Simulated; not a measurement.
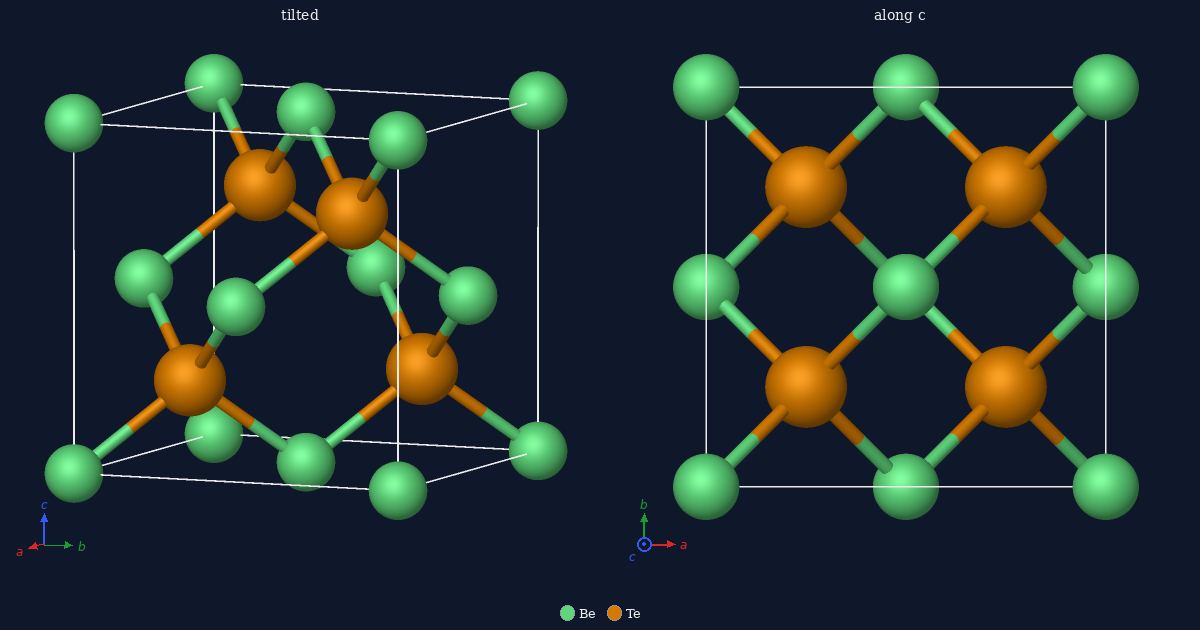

This ball-and-stick model is shown slightly off an axis and along the c axis. The frame is the conventional unit cell; atoms at its boundary are shown with their periodic copies.

BeTe, zinc blende (sphalerite type), space group F-43m (No. 216), a = 5.657 Å, b = 5.657 Å, c = 5.657 Å, α = 90.00°, β = 90.00°, γ = 90.00°. Its origin is a structure as deposited in the Crystallography Open Database. Earlier steps of the study may have refined or changed the cell and positions. It was run through an electronic-structure code as a DFT input.

This one geometry was computed with an electronic-structure code (DFT, plane waves, PAW) at six levels of theory: PBE, r2SCAN, HSE06, LDA, PBE0 and PBE with spin-orbit coupling. It was relaxed beforehand with r2SCAN.

Q: Which level gives the highest pressure at this volume, and what does that say about its equilibrium volume?

A: Highest: PBE (0.2 GPa), r2SCAN (0.0 GPa) and PBE with spin-orbit coupling (0.2 GPa), which points to the largest equilibrium volume. Lowest, with the smallest volume: LDA (-3.1 GPa). Levels within 0.5 GPa of each other can't be told apart.

Q: How does the band gap change with the level of theory?

A: PBE with spin-orbit coupling: a gap of 1.73 eV, indirect; LDA: a gap of 1.92 eV, indirect; PBE: a gap of 2.02 eV, indirect; r2SCAN: a gap of 2.38 eV, indirect; HSE06: a gap of 2.69 eV, indirect; PBE0: a gap of 3.35 eV, indirect.

Q: Collect the results in a table.

A:
| level | cutoff (eV) | k-mesh of the run's cell | gap (eV) | pressure (GPa) |
| --- | --- | --- | --- | --- |
| PBE | 420 | 8×8×8 | 2.02 | 0.2 |
| r2SCAN | 500 | 8×8×8 | 2.38 | 0.0 |
| HSE06 | 420 | 6×6×6 | 2.69 | -0.8 |
| LDA | 420 | 8×8×8 | 1.92 | -3.1 |
| PBE0 | 420 | 6×6×6 | 3.35 | -0.8 |
| PBE with spin-orbit coupling | 420 | 8×8×8 | 1.73 | 0.2 |

Gaps are taken on the k-mesh or band path of each run.

Timing: 6 timed runs behind this (inputs of 2 atoms) took 1 to 42 s of wall time each (median 3 s), on 2 threads (processor not recorded). Among them: LDA single point, 1 s; PBE band structure, 1.1 s; r2SCAN single point, 1.8 s; HSE06 single point, 40 s; PBE0 single point, 42 s. Launch command: `dft run input.yaml --threads 2 --pin off --max-ram 2211MiB --backend cpu --events-out ev --progress --plain --runs-dir out`. Each time covers all that its run computed. The program was a development build.
